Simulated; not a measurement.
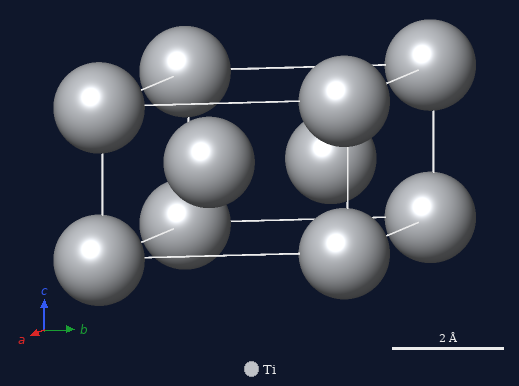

The image is a spheres-only drawing of a crystal, viewed slightly off an axis. The frame is the simulation cell; atoms at its boundary are shown with their periodic copies.

The run was set up as follows:
```yaml
crystal:
  lattice:
    - [4.5152900626, 0.0, 0.0]
    - [-2.2576450313, 3.9103558997, 0.0]
    - [0.0, 0.0, 2.7987936497]
  atoms:
    - { symbol: Ti, position: [-0.0119364618, -0.0185589351, -0.0117692949] }
    - { symbol: Ti, position: [0.3736255326, 0.7109928358, 0.4786042151] }
    - { symbol: Ti, position: [0.6383109293, 0.3075660994, 0.5331650798] }
basis:
  ecutwfc: 420
kpoints:
  mp_grid: { grid: [12, 12, 12] }
hamiltonian:
  xc: pbesol
scf:
  occupations: { method: gaussian, width: 0.15 }
output:
  forces: true
  stress: true
  eigenvalues: true
```
Run as:
```sh
dft run input.yaml --threads 1 --pin off --max-ram 2560MiB --backend cpu --events-out ev --progress --plain --runs-dir out
```

Setup: DFT PBEsol, scalar-relativistic, plane waves, PAW; a 420 eV plane-wave basis, k-point mesh 12×12×12, Gaussian smearing of 0.15 eV, no spin polarisation.

What is the electronic character?

A metal: bands cross the Fermi level.

What is the computed pressure?

The computed pressure is 1.7 GPa (compressed: it would expand). The stress isn't hydrostatic: its largest component is 2.2 GPa in size.

It goes back to a structure listed in the Materials Project. The cell was then strained or its atoms displaced on purpose. The program was used for an electronic-structure calculation on it.

At this level of theory the cell isn't at rest (force components up to 1.6 eV/Å), so its distances can differ from those at equilibrium, the more so the softer the solid.

Run time: the PBEsol single point behind this (3 atoms in its input) took 70 s on one thread of Arm Neoverse V2, with a peak memory of 1.1 GiB. The host was shared with other jobs. The program was a development build.
